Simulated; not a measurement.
Run report: AlAs, geometry relaxation

- system: AlAs (F-43m, 2 atoms in the cell)
- method: DFT r2SCAN, scalar-relativistic, plane waves, PAW, no spin polarisation

The structure derives from an entry of the Crystallography Open Database. Figures and captions count atoms from 1; the log counts them from 0 in places.

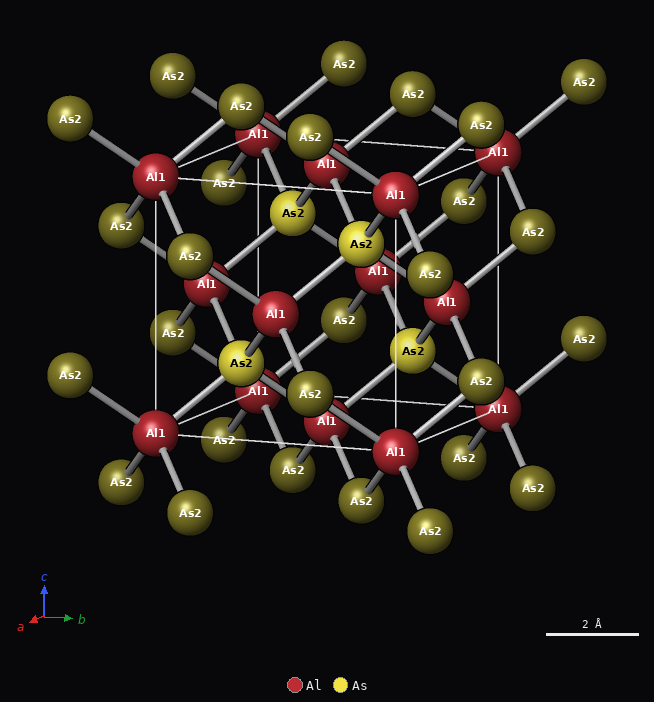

**Figure 1.** The structure as given in the input (ball-and-stick view of the cell 4 times as large as that of the calculation, set on its symmetry axes, seen slightly off an axis; neighbours outside the cell are drawn fainter; atoms are numbered from 1 in the order of the input).

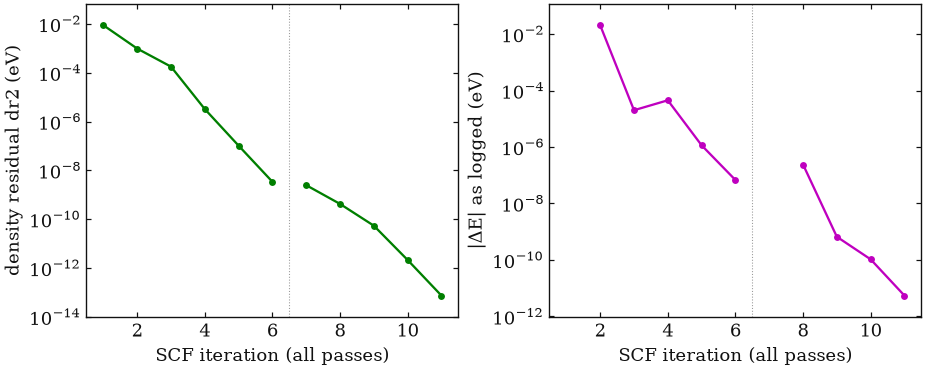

**Figure 2.** Convergence of the self-consistent field: density residual dr2 and size of the energy change against the SCF iteration. The dotted lines part the SCF passes of the relaxation: geometry steps, rejected trials and re-solves on a re-selected basis. The passes take 6 and 5 iterations.

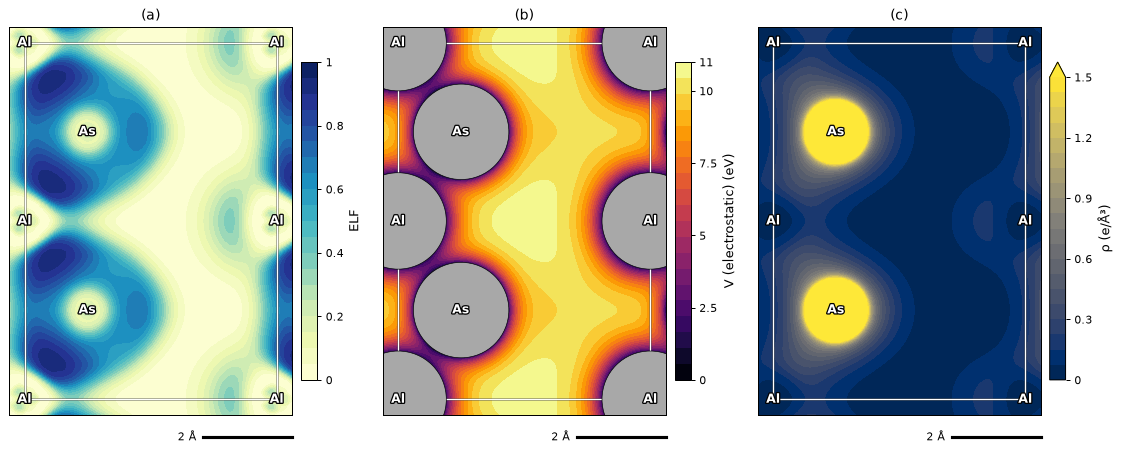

**Figure 3.** (a) electron localisation function; (b) electrostatic potential energy of an electron; (c) valence charge density (pseudo) on the (101) plane of the conventional cell. Grey discs, where drawn, cover atomic cores. Al–As (2.46 Å): ρ at the midpoint is about 0.48 e/Å³; the ELF peaks at about 0.95 between the atoms (a covalent bond). Away from the nuclei the density in this plane falls to 0.02 e/Å³ at its lowest. Outside the cores the potential energy rises away from the atoms and is highest about 2.4 Å from the nearest atoms; outside the discs it spans about 10 eV, and its zero is arbitrary. In a PAW calculation such maps are meaningful between the atoms, not at the nuclei.

The input and output of the run follow.

### Input
```yaml
crystal:
  lattice:
    - [0.0, 2.8389457494, 2.8389457494]
    - [2.8389457494, 0.0, 2.8389457494]
    - [2.8389457494, 2.8389457494, 0.0]
  atoms:
    - { symbol: Al, position: [0.0, 0.0, 0.0] }
    - { symbol: As, position: [0.25, 0.25, 0.25] }
basis:
  ecutwfc: 500
kpoints:
  mp_grid: { grid: [8, 8, 8] }
hamiltonian:
  xc: r2scan
scf:
  occupations: { method: fixed }
output:
  forces: true
  stress: true
  eigenvalues: true
  write_density: true
  write_potential: true
  elf: true
  volumetric_format: npy
relax:
  adjacent_minimum: "off"
  f_tol: 0.001
  max_steps: 60
  cell: { stress_tol: 0.01 }
```

Launch command:
```bash
dft run input.yaml --threads 1 --pin off --max-ram 2560MiB --backend cpu --events-out ev --progress --plain --runs-dir out
```

### The program's output
```
Engine: dft, x86_64-unknown-linux-gnu
Pseudopotentials: kind: paw
Pseudopotential: Al, paw, valence charge 3, recommended cutoff 500 eV (meta_gga), Al.paw
Pseudopotential: As, paw, valence charge 15, recommended cutoff 500 eV (meta_gga), As.paw
Functional definition: r2SCAN
  parameter k0 = 0.174
  parameter k1 = 0.065
  parameter a1 = 4.9479
  exchange = r2scan_x(k0 = k0, k1 = k1, a1 = a1)
  correlation = r2scan_c
Crystal: 2 atoms, lattice volume = 45.762 Å³
Basis set: ecut = 500 eV, 1211 PW (Γ), exchange–correlation on 120×120×120 points (64 copies of the dense FFT grid, shifted against one another)
Bands: 13, of which v1, the nominal top of the filled ones, is band 9 counted from 1 (8 counted from 0)
Symmetry: 24 space group operations
Space group: F-43m (ITA 216), of the structure as read, at distance tolerance 3.6e-5 Å
k-points: 29 of 512 (time reversal used)
Non-local potential: Al, projectors of the file, l = 0: 2, l = 1: 2, l = 2: 1
Non-local potential: As, projectors of the file, l = 0: 2, l = 1: 2, l = 2: 3, l = 3: 1
PAW form: soft (Blöchl's): semilocal exchange-correlation on the pseudo side does not see the compensation charge
PAW frozen core: Al, regenerated for the run's functional (the file was generated under x = pbe(κ = 0.804, μ = 0.2195149727645171), c = pbe(β = 0.06672455060314922))
PAW frozen core: As, regenerated for the run's functional (the file was generated under x = pbe(κ = 0.804, μ = 0.2195149727645171), c = pbe(β = 0.06672455060314922))
PAW one-centre angular grid: Al, 302 points (default); XC on 160 Gauss nodes
PAW one-centre angular grid: As, 590 points (default); XC on 160 Gauss nodes
Initial density: superposition of atomic densities (neutral atoms: chi_scale 0, normalization atom), corrected by the library's trained network
Initial wavefunctions: pseudopotential atomic-orbital guess
Functional: x = r2scan, c = r2scan; τ floored in thin density (d = 2e-4 eV/Å³)
SCF iter   1: F=—  HF=-5406.222826 eV  |F-HF|=—  |Δ(HF+E_count)|=         —  Δρ=3.13e-3  dr2=8.84e-3  dr2_τ=8.81e-3  ethr=1.77e-3  ⟨swp⟩=4.9  Hψ=1961  notcnv=0  defer=50
preconditioner: auto → none  [insulator: Δε(μ)=1.810 eV  Ē_g=10.556 eV  n_scr=14 (ndim 8)  ℏωp=15.5 eV  f_vac=0.007  ε∞_Penn≈3.2]
SCF iter   2: F=—  HF=-5406.243435 eV  |F-HF|=—  |Δ(HF+E_count)|=   2.06e-2  Δρ=1.50e-3  dr2=9.79e-4  dr2_τ=2.82e-5  ethr=4.91e-5  ⟨swp⟩=2.5  Hψ=951  notcnv=0  defer=52
SCF iter   3: F=—  HF=-5406.243415 eV  |F-HF|=—  |Δ(HF+E_count)|=   2.01e-5  Δρ=7.18e-4  dr2=1.78e-4  dr2_τ=2.93e-6  ethr=5.44e-6  ⟨swp⟩=3.0  Hψ=702  notcnv=0  defer=52
SCF iter   4: F=—  HF=-5406.243460 eV  |F-HF|=—  |Δ(HF+E_count)|=   4.52e-5  Δρ=1.12e-4  dr2=3.25e-6  dr2_τ=5.36e-8  ethr=9.87e-7  ⟨swp⟩=2.0  Hψ=539  notcnv=0  defer=52
SCF iter   5: F=—  HF=-5406.243461 eV  |F-HF|=—  |Δ(HF+E_count)|=   1.15e-6  Δρ=1.67e-5  dr2=1.03e-7  dr2_τ=7.38e-10  ethr=1.81e-8  ⟨swp⟩=2.7  Hψ=613  notcnv=0
SCF iter   6: F=-5406.243462 eV  HF=-5406.243462 eV  |F-HF|=1.65e-10  |Δ(HF+E_count)|=   6.79e-8  Δρ=3.12e-6  dr2=3.41e-9  dr2_τ=1.33e-10  ethr=5.56e-10  ⟨swp⟩=9.8  Hψ=2879  notcnv=0
SCF 1 converged in 6 iterations: F = -5406.243462 eV  dr2 = 3.41e-9
  greatest PAW one-centre occupation: 0.999 electrons in one spin orbital (limit 2), on the As atom at site 1 (counted from 0), in its partial waves of l = 2
relax step   1: F+E_penalty+E_count = -5406.24346150 eV  Δ(F+E_penalty+E_count) = +0.000e0 eV  max|allowed force component| = 8.760e-17 eV/Å  Δτ_max = 0.0000 Å  P = +0.001 GPa  Ω = 45.762 Å³  (6 SCF iters, dr2 threshold 1.00e-7 eV, accepted)
Initial density: handed on by an earlier stage of this run
Initial wavefunctions: pseudopotential atomic-orbital guess (no wavefunctions were taken with the density)
iter 1 solved again at ethr=5.60e-8 eV; its pass at ethr=3.10e-3 eV (dr2=1.01e-5 eV) is discarded
SCF iter   1: F=—  HF=-5406.243461 eV  |F-HF|=—  |Δ(HF+E_count)|=         —  Δρ=2.69e-6  dr2=2.47e-9  dr2_τ=1.00e-10  ethr=5.60e-8  ⟨swp⟩=2.3  Hψ=2902  notcnv=0  defer=52
preconditioner: auto → none  [insulator: Δε(μ)=1.815 eV  Ē_g=10.521 eV  n_scr=14 (ndim 8)  ℏωp=15.5 eV  f_vac=0.006  ε∞_Penn≈3.2]
SCF iter   2: F=—  HF=-5406.243462 eV  |F-HF|=—  |Δ(HF+E_count)|=   2.40e-7  Δρ=1.48e-6  dr2=4.22e-10  dr2_τ=1.01e-11  ethr=1.37e-11  ⟨swp⟩=2.7  Hψ=674  notcnv=0  defer=32
SCF iter   3: F=—  HF=-5406.243462 eV  |F-HF|=—  |Δ(HF+E_count)|=  6.62e-10  Δρ=4.83e-7  dr2=5.41e-11  dr2_τ=8.52e-13  ethr=2.34e-12  ⟨swp⟩=3.0  Hψ=638  notcnv=0  defer=32
SCF iter   4: F=—  HF=-5406.243462 eV  |F-HF|=—  |Δ(HF+E_count)|=  1.05e-10  Δρ=9.58e-8  dr2=2.13e-12  dr2_τ=6.98e-14  ethr=3.01e-13 (applied; sched 1.00e-12)  ⟨swp⟩=3.0  Hψ=638  notcnv=0  defer=32
SCF iter   5: F=-5406.243462 eV  HF=-5406.243462 eV  |F-HF|=1.82e-12  |Δ(HF+E_count)|=  5.46e-12  Δρ=1.41e-8  dr2=7.40e-14  dr2_τ=2.22e-15  ethr=1.00e-12  ⟨swp⟩=7.4  Hψ=2105  notcnv=0
SCF 2 converged in 5 iterations: F = -5406.243462 eV  dr2 = 7.40e-14
relax step   2: F+E_penalty+E_count = -5406.24346150 eV  Δ(F+E_penalty+E_count) = -1.506e-9 eV  max|allowed force component| = 7.835e-17 eV/Å  Δτ_max = 0.0000 Å  P = +0.001 GPa  Ω = 45.762 Å³  stress off target by 1.05e-3 GPa  SCF on the basis re-selected at this cell (its energy is not comparable with the rows above)  (5 SCF iters)
basis re-selected at this cell: Δ(F+E_penalty+E_count) = -1.506e-9 eV, ΔP = -0.000 GPa vs the last step (what re-selecting the basis moved, of the pressure what is left beyond the Pulay correction that the steps carried, after the strain that the cell walked since its last selection, with what the two solves' SCF thresholds leave and, on support functions, any second-order correction that the steps lacked; it is no measure of the basis error at this ecutwfc). This SCF's stress stands 1.05e-3 GPa from its target on what of the cell is left free (relax.cell.stress_tol is 1.00e-2 GPa) and its largest allowed force component is 7.84e-17 eV/Å (relax.f_tol is 1.00e-3 eV/Å): within both
SCF converged after 5 iterations
Free energy (F): -5406.243462 eV
Harris-Foulkes:  -5406.243462 eV  (|F-HF|=1.82e-12)
Internal energy: -5406.243462 eV  (E = F + TS)
E sigma→0 (E₀):  -5406.243462 eV
Fermi energy:    6.057985 eV
--- Per-component energies (eV) ---
  E_band       = -278.702862
  E_kinetic    = 126.841489
  E_local      = -2122.750961  (includes V_loc(G=0)·N_el)
  E_nonlocal   = -660.212424
  E_hartree    = 1135.826138
  E_xc         = -111.230941
  E_vxc        = -115.690270  (∫ρ·V_xc dr)
  E_paw        = -2321.247021  (= ΣΔE_a)
  E_vpaw       = 215.910300  (= ΣTr[D̂ρ^β])
  E_aug_tail   = -0.000007  (compensation charges beyond the density's cutoff)
  E_vtau       = 5.546725  (kinetic-family band-sum trace: ∫τ·v_τ [+ j·A + Jᵃ·Aᵃ] dr)
  E_ewald      = -1451.952219
  E_core_change = -1.517516  (= ΣΔE_core)
  E_smearing   = -0.000000  (= −TS)
  E_closure    = 0.000000  (closes the sum)
  Σ components = -5406.243462   (vs F -5406.243462, Δ=0.00e0)
--- Forces (eV/Å), atoms counted from 1 ---
  atom   1  Al     0.00000000    -0.00000000     0.00000000
  atom   2  As    -0.00000000    -0.00000000     0.00000000
  max |Σ_I F_I| component: 1.39e-16 eV/Å
--- Stress (GPa, compression-positive) ---
        0.001051      -0.000000      -0.000000
        0.000000       0.001051       0.000000
       -0.000000       0.000000       0.001051
  P = ⅓ Tr σ = 0.0011 GPa (0.011 kbar)
--- Band table (eV; the first three rows and the last of 29) ---
  k-point 0: bands = ["-28.9009", "-28.9009", "-28.9009", "-28.8880", "-28.8880", "-6.2099", "6.0580", "6.0580", "6.0580", "8.6892", "10.7648", "10.7648", "10.7648"]
  k-point 1: bands = ["-28.9009", "-28.9008", "-28.9008", "-28.8880", "-28.8880", "-6.0516", "4.6735", "5.8954", "5.8954", "9.3700", "11.0565", "11.0565", "11.2166"]
  k-point 2: bands = ["-28.9008", "-28.9004", "-28.9004", "-28.8879", "-28.8879", "-5.6128", "2.6644", "5.5708", "5.5708", "9.1628", "11.4108", "11.4108", "13.0763"]
  k-point 28: bands = ["-28.9006", "-28.9000", "-28.8988", "-28.8882", "-28.8874", "-4.1463", "0.9165", "2.8283", "3.2116", "10.7805", "12.1934", "12.3360", "12.6168"]
--- Relaxed structure (1 steps of the walk, 1 accepted, 1 SCFs on fresh bases) ---
  F+E_penalty+E_count = -5406.24346150 eV   max|allowed force component| = 7.835e-17 eV/Å   (the final SCF, on the basis selected at the relaxed cell)
  cell:  # Å, volume = 45.7616 Å³
    - [0.0, 2.8389457494, 2.8389457494]
    - [2.8389457494, 0.0, 2.8389457494]
    - [2.8389457494, 2.8389457494, 0.0]
  atoms:
    - { symbol: Al, position: [0.0, 0.0, 0.0] }
    - { symbol: As, position: [0.25, 0.25, 0.25] }
```

### Trajectory as extended XYZ (Å, eV, eV/Å), 2 frames, from step=1 to step=2
```
2
Lattice="0.0000 2.8389 2.8389 2.8389 0.0000 2.8389 2.8389 2.8389 0.0000" Properties=species:S:1:pos:R:3:forces:R:3 step=1 energy=-5406.24346 pressure_GPa=0.00
Al    0.0000    0.0000    0.0000    0.0000   0.0000   0.0000
As    1.4195    1.4195    1.4195    0.0000   0.0000   0.0000
2
Lattice="0.0000 2.8389 2.8389 2.8389 0.0000 2.8389 2.8389 2.8389 0.0000" Properties=species:S:1:pos:R:3:forces:R:3 step=2 energy=-5406.24346 pressure_GPa=0.00
Al    0.0000    0.0000    0.0000    0.0000   0.0000   0.0000
As    1.4195    1.4195    1.4195    0.0000   0.0000   0.0000
```

### Summary

| quantity | value |
| --- | --- |
| outcome | converged |
| space group (tolerance 0.01 Å) | F-43m (216) |
| electrons treated | 18 |
| free energy | −5406.2435 eV |
| Fermi energy | 6.058 eV |
| gap on the k-point mesh | 1.81 eV |
| pressure | 0.00 GPa |
| final volume | 45.76 Å³ |
| largest force (length of the vector) at the end | under 0.001 eV/Å |
| final cell | a = 4.015 Å, b = 4.015 Å, c = 4.015 Å, α = 60.00°, β = 60.00°, γ = 60.00° |
| hardware | 1 thread of Intel Xeon @ 2.50GHz (Skylake/Cascade Lake), 189 GiB of memory available, shared host |
| wall time | 20 s |
| peak memory | 0.47 GiB |
